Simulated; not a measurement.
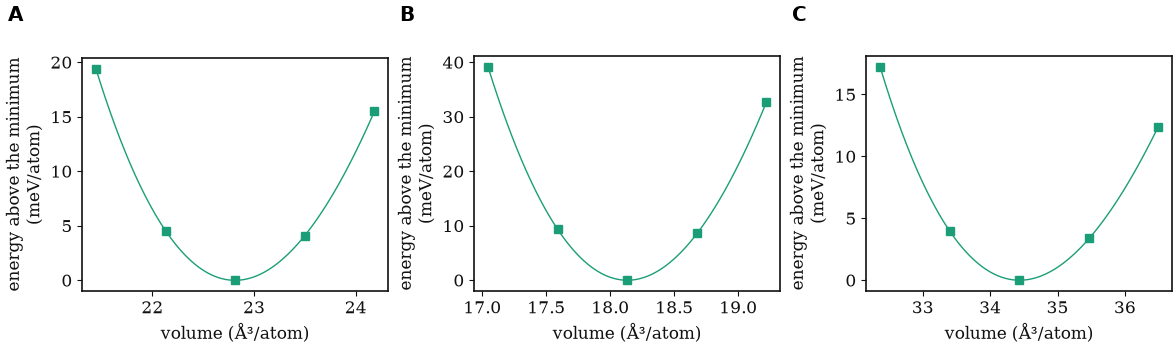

Each panel shows the energy above the minimum against volume for one of these solids: Bi, R-3m (No. 166); Ge, P6_3/mmc (No. 194); Nb, Fm-3m (No. 225).

Method: third-order Birch-Murnaghan fit to density functional energies at scaled volumes of the given relaxed cell, shape and atoms relaxed at each volume (as far as symmetry leaves them free); energies count from the fitted minimum; plane waves with PAW datasets, Γ-centred k mesh. Level: PBEsol, no spin polarisation.

Q: Which panel belongs to which solid?

A: A is Ge (energy above the minimum from 0.0 meV/atom to 19.4 meV/atom, V0 22.81 Å³/atom, B0 67.4 GPa); B is Nb (energy above the minimum from 0.0 meV/atom to 39.1 meV/atom, V0 18.13 Å³/atom, B0 175 GPa); C is Bi (energy above the minimum from 0.0 meV/atom to 17.2 meV/atom, V0 34.43 Å³/atom, B0 37.7 GPa).

For Ge, limits of the calculation: a crossing between the sampled k points may be missed; the gap is small or closes, and spin-orbit coupling could change it.

Timing: 15 of the runs behind this took 1.5 s to 1.8 min of wall time each (median 54 s), on 1 to 2 threads of various Arm Neoverse and Intel Xeon processors. The hosts were shared, and the program was a development build.
